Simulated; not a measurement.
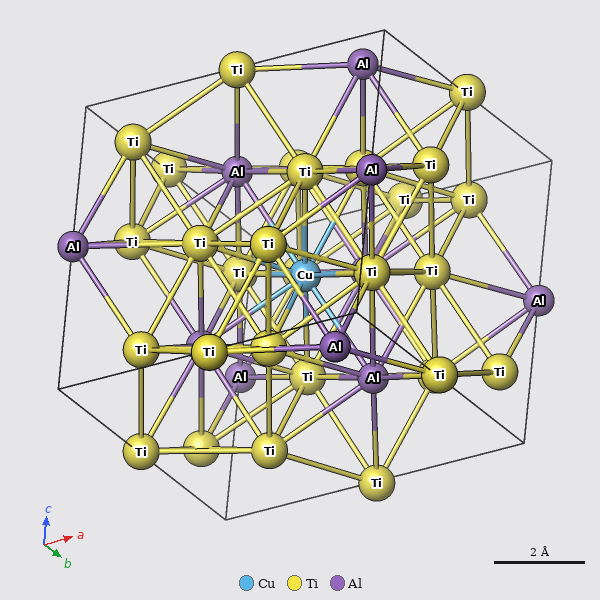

Ball-and-stick drawing of the structure, looking from a general direction. Thin lines show the supercell, with boundary atoms drawn in all their periodic places. The host is Ti3Al, in a cell of 24 sites, and the cell is neutral.

> What defect is present?

Copper on a titanium site (a substitutional impurity). It is bonded to eight Ti and four Al in an anticuboctahedral arrangement (about 2.8 to 2.9 Å to Ti, 2.8 to 2.9 Å to Al).

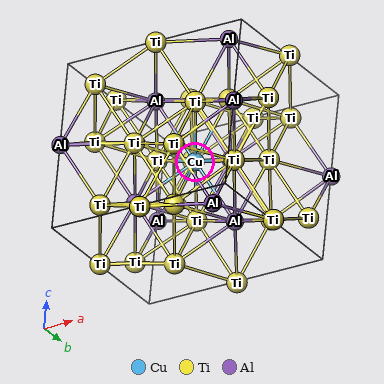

The same cell with a ring at the defect's site.

The atoms were relaxed in the host's cell with DFT PBE, scalar-relativistic, plane waves, PAW.

The PBE relaxation behind this (24 atoms in its input) needed 3.1 min (wall time) on 4 threads of Arm Neoverse V2, with a peak memory of 1.9 GiB. The machine was shared, so the time is rough. The program was a development build.
